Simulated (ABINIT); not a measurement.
**Geometry relaxation of TiRh (part 4 of 4)**

Continued. System: TiRh (P4/mmm, 2 atoms in the cell). Method: Kohn-Sham DFT of a periodic cell, LDA, JTH PAW LDA v2.0, no spin polarisation (ABINIT 10.8.3); cutoff 435.38 eV, 9×9×8 k-mesh, fermi-dirac of 0.05 eV. The structure derives from an entry of the Crystallography Open Database.

Geometry of the input (Å; fractional positions):
```
2.9880  0.0000  0.0000
0.0000  2.9880  0.0000
0.0000  0.0000  3.3500
Rh 0.0000  0.0000  0.0000
Ti 0.5000  0.5000  0.5000
```

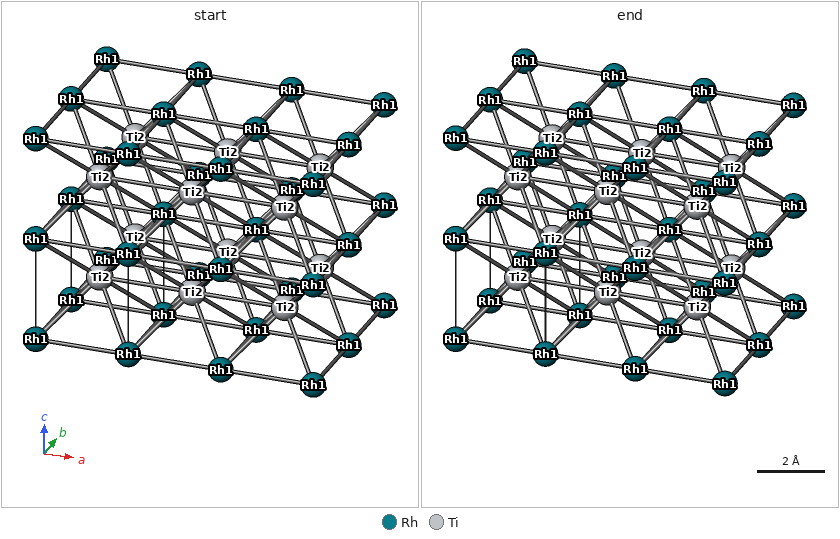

**Figure 1.** Before (left) and after (right) the relaxation, at one scale (ball-and-stick view of the cell of the calculation, repeated 3 × 2 × 2, seen at an oblique angle). No atom moves by more than 0.005 Å relative to the cell. The drawn cell changes as follows: a = b 2.988 → 2.898 Å (−3.0 %), c 3.350 → 3.358 Å (+0.2 %); the volume changes by −5.7 %. Distances before and after: Rh1–Rh1 2.988 → 2.898 Å, Ti2–Ti2 2.988 → 2.898 Å, Rh1–Ti2 2.696 → 2.649 Å. The space group stays P4/mmm (No. 123). After 6 geometry steps the energy has fallen by 36.0 meV per atom. All forces vanish by symmetry, so only the cell relaxes. (Atoms are counted from 1 in the order of the input.)

Time and hardware: a run of the LDA cell relaxation behind this (2 atoms in its input) took 2 min (wall time) on one thread of AMD EPYC 9R45 (Zen 5). Command: `abinit run.abi > log 2>&1`. The host was shared with other jobs, which can slow a run.
